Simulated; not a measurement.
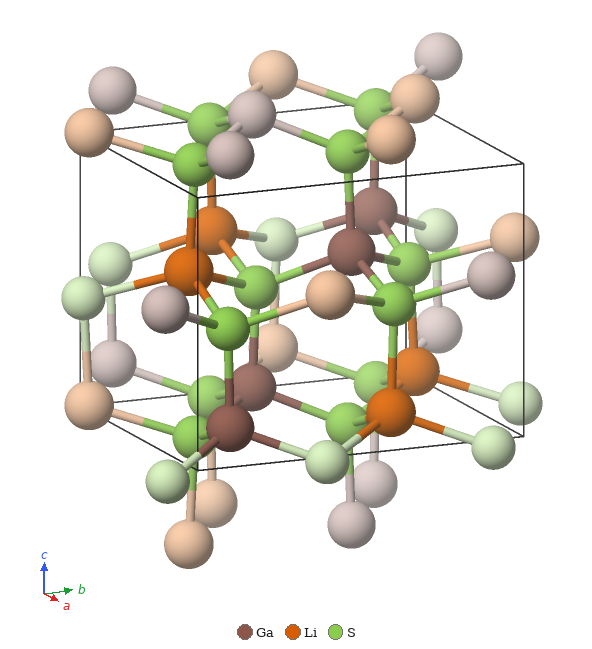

View slightly off an axis, drawn as a ball-and-stick model. Thin lines show the simulation cell, with boundary atoms drawn in all their periodic places. The first bonded neighbours in the surrounding cells are also shown, in fainter colours.

```xyz
16
Lattice="6.5609 0.0000 0.0000 0.0000 7.9204 0.0000 0.0000 0.0000 6.2629" Properties=species:S:1:pos:R:3 pbc="T T T"
Ga    0.4820    6.9225    3.9006
Ga    6.0789    0.9978    0.7692
Ga    2.7984    2.9624    0.7692
Ga    3.7625    4.9580    3.9006
Li    2.7359    6.9462    0.7265
Li    3.8250    0.9742    3.8580
Li    0.5446    2.9860    3.8580
Li    6.0163    4.9344    0.7265
S     0.4343    6.9984    6.1965
S     6.1266    0.9219    3.0651
S     2.8461    3.0382    3.0651
S     3.7148    4.8821    6.1965
S     5.9415    5.0429    3.1816
S     0.6193    2.8775    0.0501
S     3.8998    1.0827    0.0501
S     2.6611    6.8376    3.1816
```

Level of theory: DFT, PAW plane waves, r2SCAN. Settings were a kinetic-energy cutoff of 500 eV, a 4×4×4 mesh of k-points, Methfessel-Paxton smearing of 0.064 eV, no spin polarisation.

Question: State the Bader charges by element.

Answer: Li +0.89 e; Ga +1.34 e; S -1.11 e.

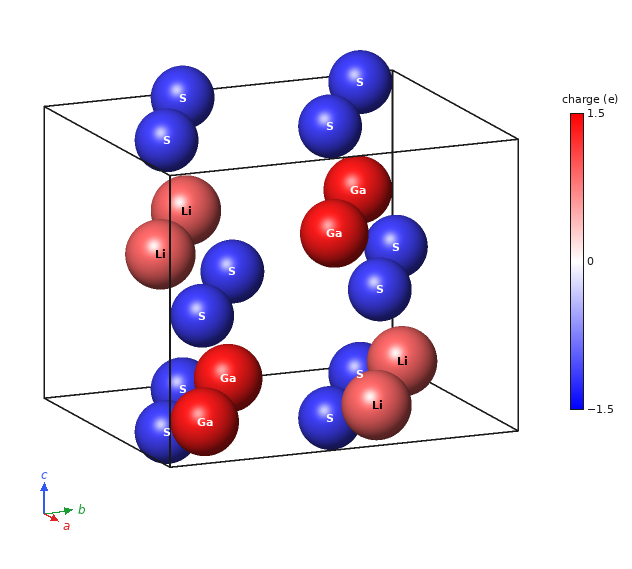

The atoms coloured by those charges.

The geometry is that of a structure as deposited in the Crystallography Open Database, scaled to 102.2 % of the listed volume, without relaxation. The program was used for an electronic-structure calculation on it.

Cost: the run behind this (16 atoms in its input) needed 3.6 min (wall time) on one thread (processor not recorded). The program was a development build.
